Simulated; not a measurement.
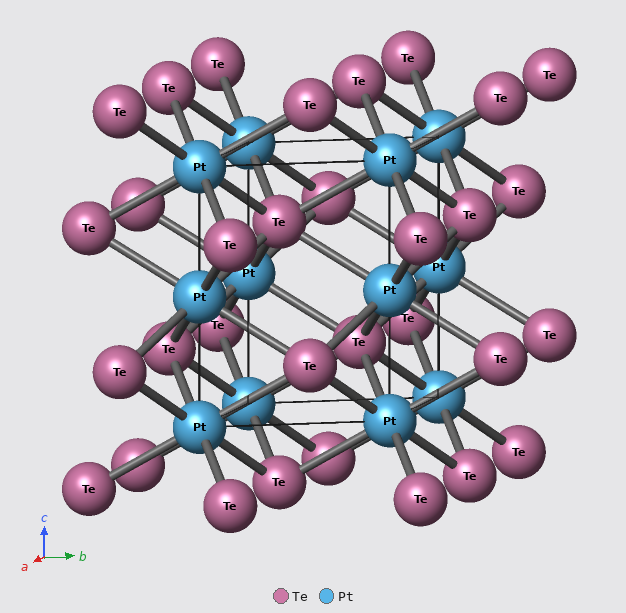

Ball-and-stick drawing of the structure, looking slightly off an axis. The frame is the simulation cell; atoms at its boundary are shown with their periodic copies. Every bond is drawn to its end, so some atoms lie outside the box.

```
CELL_PARAMETERS angstrom
4.23766 0.00000 0.00000
-2.11883 3.66992 0.00000
0.00000 0.00000 5.62926
ATOMIC_POSITIONS crystal
Te 0.33333 0.66667 0.25000
Te 0.66667 0.33333 0.75000
Pt 0.00000 0.00000 0.00000
Pt 0.00000 0.00000 0.50000
```

Electronic-structure method: unnamed code, DFT r2SCAN, scalar-relativistic, plane waves, PAW. Parameters: a 500 eV plane-wave basis, Brillouin-zone sampling on a 12×12×8 mesh, Gaussian smearing of 0.1 eV, no spin polarisation.

> What net charge does each kind of atom have (Bader)?

Te +0.39 e; Pt -0.39 e.

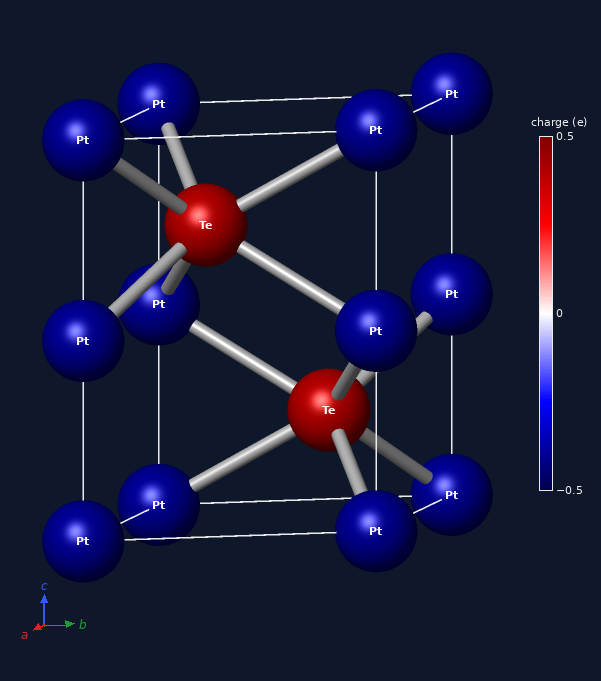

The atoms coloured by those charges.

The starting point was a structure as deposited in the Crystallography Open Database. Earlier steps of the study, as a rule a relaxation of our own, may have changed the cell and positions, so they can lie some per cent off the listed ones. A calculation with the program used it as input.

Time and hardware: the r2SCAN single point behind this (4 atoms in its input) took 75 s on one thread of Intel Xeon 6975P-C (Granite Rapids), with a peak memory of 1.1 GiB. Command: `dft run input.yaml --threads 1 --pin off --max-ram 2560MiB --backend cpu --events-out ev --progress --plain --runs-dir out`. The host was shared, and the program was a development build.
